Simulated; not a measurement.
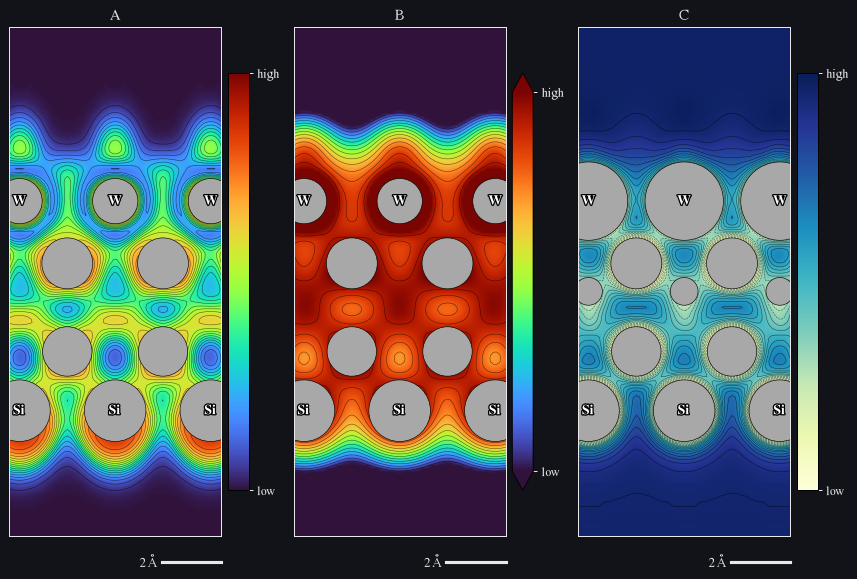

Si6W3N (slab): 3 fields on the (010) plane of the calculation cell, a cut from vacuum to vacuum, with unlabelled colour scales. Grey discs cover the atomic cores.

Relaxed with some atoms or directions held in place (force components of up to 1.1 eV/Å remain); computed without spin polarisation.

Level of theory: DFT PBEsol, scalar-relativistic, plane waves, PAW.

Question: The panels show electron localisation function, electrostatic potential energy of an electron and valence pseudo-density in some order. Assign them.

Answer: Panel A: electron localisation function. Panel B: valence pseudo-density. Panel C: electrostatic potential energy of an electron (low next to the atoms, rising into the space between them).

Cost: the PBEsol relaxation behind this (10 atoms in its input) needed 11 min on 2 threads of Arm Neoverse V1, with a peak memory of 0.99 GiB. The host was shared, and the program was a development build.
